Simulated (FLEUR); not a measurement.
# Energy of InTe along an even scaling of the cell

System: InTe (2 atoms in the cell).
Method: Kohn-Sham DFT of a periodic cell, PBEsol, all-electron, no spin polarisation (FLEUR MaX-R8.1 (patched build s14)).

The 5 runs differ only in the geometry, by an even scaling of the cell at fixed fractional positions. The structure derives from an entry of the Crystallography Open Database.

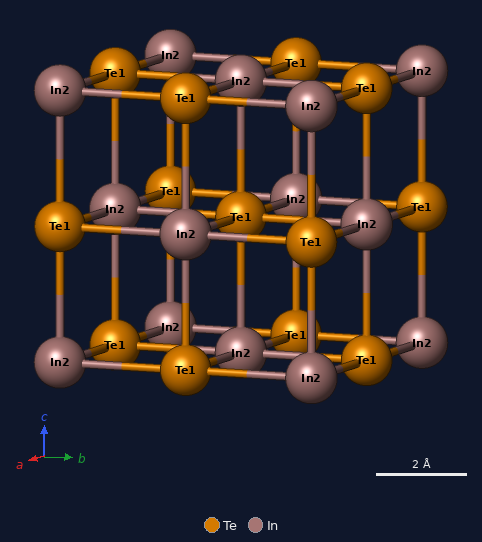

Figure 1. The structure of run 3 (ball-and-stick view of the cell 4 times as large as that of the calculation, set on its symmetry axes, seen slightly off an axis; atoms are numbered from 1 in the order of the input).

## Input of run 3
```
<?xml version="1.0" encoding="UTF-8" standalone="no"?>
<fleurInput fleurInputVersion="0.39">
   <comment>
      InTe                                                                                                
   </comment>
   <calculationSetup>
      <cutoffs Kmax="3.8" Gmax="11.8" GmaxXC="11.8" numbands="0"/>
      <scfLoop itmax="60" minDistance="0.00001" maxIterBroyd="15" imix="Anderson" alpha="0.05" precondParam="0.0" spinf="2.0"/>
      <coreElectrons ctail="T" frcor="F" kcrel="0" coretail_lmax="0"/>
      <xcFunctional name="PBEs" relativisticCorrections="F"/>
      <magnetism jspins="1"/>
      <soc l_soc="F" theta="0.0" phi="0.0" spav="F"/>
      <expertModes spex="0" secvar="F"/>
      <geometryOptimization l_f="F" forcealpha="1.0" forcemix="BFGS" epsdisp="0.00001" epsforce="0.00001"/>
      <ldaU l_linMix="F" mixParam="0.05" spinf="1.0"/>
   </calculationSetup>
   <cell>
      <bzIntegration valenceElectrons="43.0" mode="hist" fermiSmearingEnergy="0.00183747">
         <kPointListSelection listName="default-1"/>
         <!-- k-points included here -->
         <xi:include xmlns:xi="http://www.w3.org/2001/XInclude" href="kpts.xml"> </xi:include>
      </bzIntegration>
      <!-- symmetry operations included here -->
      <xi:include xmlns:xi="http://www.w3.org/2001/XInclude" href="sym.xml"> </xi:include>
      <bulkLattice scale="1.0000000000">
         <bravaisMatrix>
            <row-1>    0.0000000000000000     5.8203564637679994     5.8203564637679994</row-1>
            <row-2>    5.8203564637679994     0.0000000000000000     5.8203564637679994</row-2>
            <row-3>    5.8203564637679994     5.8203564637679994     0.0000000000000000</row-3>
         </bravaisMatrix>
      </bulkLattice>
   </cell>
   <atomSpecies>
      <species name="Tellurium (Te)" element="Te" atomicNumber="52">
         <mtSphere radius="2.61" gridPoints="879" logIncrement="0.015"/>
         <atomicCutoffs lmax="11" lnonsphr="8"/>
         <electronConfig flipSpins="F">
            <coreConfig>(1s1/2) (2s1/2) (2p1/2) (2p3/2) (3s1/2) (3p1/2) (3p3/2) (4s1/2) (3d3/2) (3d5/2)</coreConfig>
            <valenceConfig>(4p1/2) (4p3/2) (5s1/2) (4d3/2) (4d5/2) (5p1/2) (5p3/2)</valenceConfig>
            <stateOccupation state="(5p1/2)" spinUp="0.666667" spinDown="0.666667"/>
            <stateOccupation state="(5p3/2)" spinUp="1.333333" spinDown="1.333333"/>
         </electronConfig>
         <energyParameters s="5" p="5" d="5" f="4"/>
         <lo type="SCLO" l="1" n="4" eDeriv="0"/>
         <lo type="SCLO" l="1" n="4" eDeriv="1"/>
         <lo type="SCLO" l="2" n="4" eDeriv="0"/>
         <lo type="SCLO" l="2" n="4" eDeriv="1"/>
         <lo type="SCLO" l="0" n="5" eDeriv="2"/>
         <lo type="SCLO" l="3" n="4" eDeriv="2"/>
      </species>
      <species name="Indium (In)" element="In" atomicNumber="49">
         <mtSphere radius="2.61" gridPoints="879" logIncrement="0.015"/>
         <atomicCutoffs lmax="11" lnonsphr="8"/>
         <electronConfig flipSpins="F">
            <coreConfig>(1s1/2) (2s1/2) (2p1/2) (2p3/2) (3s1/2) (3p1/2) (3p3/2) (3d3/2) (3d5/2)</coreConfig>
            <valenceConfig>(4s1/2) (4p1/2) (4p3/2) (5s1/2) (4d3/2) (4d5/2) (5p1/2) (5p3/2)</valenceConfig>
            <stateOccupation state="(5p1/2)" spinUp="0.166667" spinDown="0.166667"/>
            <stateOccupation state="(5p3/2)" spinUp="0.333333" spinDown="0.333333"/>
         </electronConfig>
         <energyParameters s="5" p="5" d="4" f="4"/>
         <lo type="SCLO" l="0" n="4" eDeriv="0"/>
         <lo type="SCLO" l="1" n="4" eDeriv="0"/>
         <lo type="SCLO" l="1" n="4" eDeriv="1"/>
         <lo type="SCLO" l="2" n="4" eDeriv="2"/>
         <lo type="SCLO" l="3" n="4" eDeriv="2"/>
      </species>
   </atomSpecies>
   <atomGroups>
      <atomGroup species="Tellurium (Te)">
         <relPos label="                   1">1.000/2.000 1.000/2.000 1.000/2.000</relPos>
         <force calculate="T" relaxXYZ="TTT"/>
      </atomGroup>
      <atomGroup species="Indium (In)">
         <relPos label="                   2">.0000000000 .0000000000 .0000000000</relPos>
         <force calculate="T" relaxXYZ="TTT"/>
      </atomGroup>
   </atomGroups>
   <output dos="F" band="F" slice="F">
      <checks vchk="F" cdinf="F"/>
      <bandDOS minEnergy="-.5*Htr" maxEnergy="0.5*Htr" sigma="0.015" storeEVData="T"/>
      <vacuumDOS vacdos="F" integ="F" star="F" nstars="0" locx1="0.0" locy1="0.0" locx2="0.0" locy2="0.0" nstm="0" tworkf="0.0"/>
      <unfoldingBand unfoldBand="F" supercellX="1" supercellY="1" supercellZ="1"/>
      <plotting iplot="0" polar="F">
         <plot TwoD="T" vec1="  1.0  0.0  0.0" vec2="  0.0  1.0  0.0" vec3="  0.0  0.0  1.0" zero="  0.0  0.0  0.0" file="plot"/>
      </plotting>
      <chargeDensitySlicing numkpt="0" minEigenval="0.0" maxEigenval="0.0" nnne="0" pallst="F"/>
      <specialOutput eonly="F"/>
      <magneticCircularDichroism mcd="F" energyLo="-10.0" energyUp="0.0"/>
   </output>
  <!-- We include the file relax.xml here to enable relaxations (see documentation) -->
  <xi:include xmlns:xi="http://www.w3.org/2001/XInclude" href="relax.xml"> <xi:fallback/> </xi:include>
</fleurInput>
```

Command:
```bash
inpgen -f crystal.txt -profile fastHighL; fleur
```

Run 4 has the same physical settings and fractional positions; its lattice vectors (Å) are:
```
   0.000000    3.120531    3.120531
   3.120531    0.000000    3.120531
   3.120531    3.120531    0.000000
```

## Results, with one run withheld

| run | volume per atom (Å³) | free energy per atom, from the lowest run given (meV) |
| --- | --- | --- |
| 1 | 27.465 | 19.83 |
| 2 | 28.049 | 8.84 |
| 3 | 29.218 | 0.00 |
| 4 | 30.387 | ? |
| 5 | 30.971 | 12.52 |

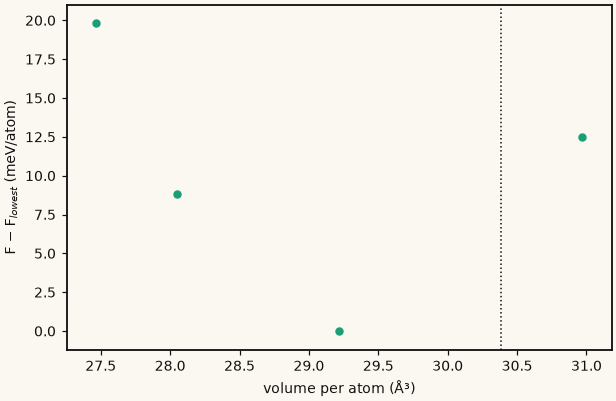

Figure 2. Free energy per atom of the runs given; the dotted line marks run 4.

Fit the runs given and predict run 4.

A quadratic polynomial in V^(−2/3) (the Birch–Murnaghan form), fitted to the 4 runs given, misses them by at most 0.10 meV per atom. With x = V^(−2/3) − 0.10625 Å⁻², it reads F = 0.96822 + 1979.5 x + 8.9924e+05 x² (meV per atom). At run 4 it gives 5.30 meV per atom, and the run itself gives 5.37. The fit has its minimum at 29.329 Å³ per atom, where V d²F/dV² gives 48.3 GPa: the bulk modulus at this level, since symmetry fixes the shape and the positions.

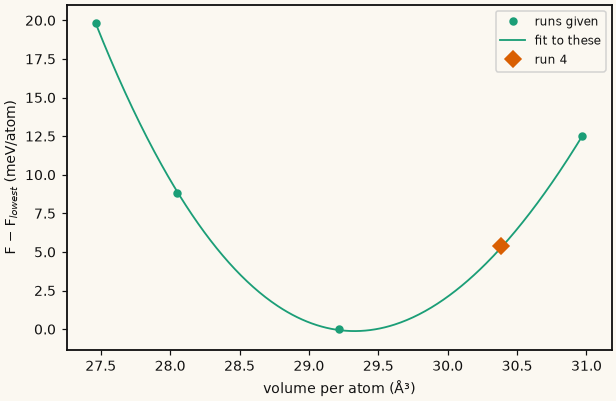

Figure 3. The fit and the withheld run.

## Output (run 4)
```
Welcome to FLEUR        (www.flapw.de)
      MaX-Release 8.1          (www.max-centre.eu)

 ========== k-point set info ==========
 Selected k-point list: default-1
 k-point list type: mesh
 8 x 8 x 8
 Number of k points: 29

 ------------Calculation Setup---------------------------
 Number of OMP-threads    :            1
 Number of basis functions:          476
 Approximate size of matrices (H+S) per k-point:         0.003 GB
 --------------------------------------------------------

 Iteration:     1   Distance:       4.70268144 me/bohr^3

 Iteration:     2   Distance:       4.39404476 me/bohr^3

 Iteration:     3   Distance:       2.01428028 me/bohr^3

 Iteration:     4   Distance:       0.55005057 me/bohr^3

 Iteration:     5   Distance:       0.48786982 me/bohr^3

 Iteration:     6   Distance:       0.05583227 me/bohr^3

 Iteration:     7   Distance:       0.01019304 me/bohr^3

 Iteration:     8   Distance:       0.00689813 me/bohr^3

 Iteration:     9   Distance:       0.00207810 me/bohr^3

 Iteration:    10   Distance:       0.00040394 me/bohr^3

 Iteration:    11   Distance:       0.00026633 me/bohr^3

 Iteration:    12   Distance:       0.00002446 me/bohr^3

 Iteration:    13   Distance:       0.00001744 me/bohr^3

 Iteration:    14   Distance:       0.00000289 me/bohr^3

 ********************************************************************
 Run finished successfully
 Stop message:
   all done
 ********************************************************************
```

Time and hardware: 5 timed runs behind this (PBEsol equation of state; inputs of 2 atoms) took 30 to 36 s of wall time each (median 33 s), on one thread of Intel Xeon Platinum 8375C (Ice Lake). The hosts were shared, so the times are rough.
